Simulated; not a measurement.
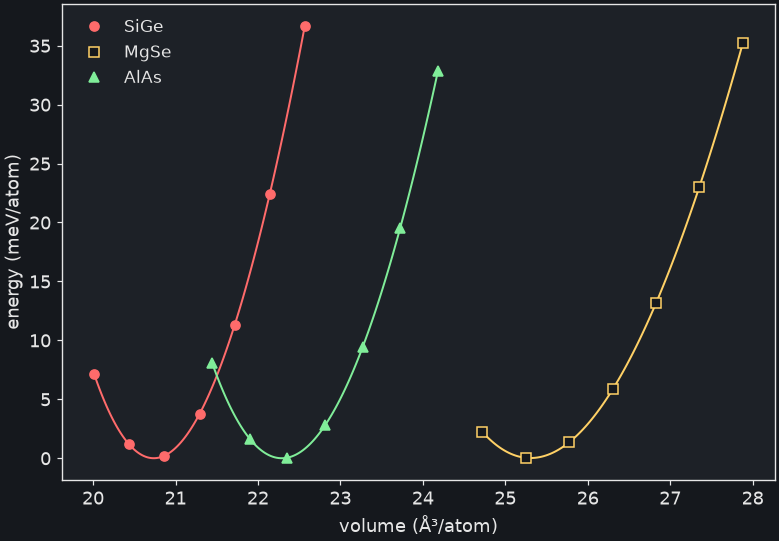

The plot gives the computed energy against volume, with one curve for each compound, for AlAs, MgSe and SiGe (all in space group P6_3mc (No. 186)).

Computed with an electronic-structure code: plane-wave DFT, no spin polarisation; energies at scaled volumes of the given cell, shape and fractions fixed, counted from the fit's minimum, third-order Birch-Murnaghan fit. Level: LDA.

occupations Fermi–Dirac; smearing width 0.05 eV; potentials built-in PAW; wave cutoff 420 eV; density cutoff 1680 eV.

Settings that differ: SiGe: k mesh 8×8×4; MgSe: k mesh 7×7×4; AlAs: k mesh 8×8×4.

Order the curves by fitted equilibrium volume, smallest first.

Answer. SiGe 20.736, AlAs 22.289, MgSe 25.305 Å³/atom.

Order the curves by fitted bulk modulus, smallest first.

Answer. MgSe 50.8, AlAs 75.6, SiGe 85.0 GPa.

Caveats: the atomic fractions, and in a volume scan the shape, are frozen while scaling, which makes layered, chain and framework solids too stiff.

Cost: 3 timed runs behind this (LDA equation of state; inputs of 4 atoms) took 22 to 32 s of wall time each, on one thread of Intel Xeon at 2.3 GHz. The hosts were shared, so the times are rough. The program was a development build.
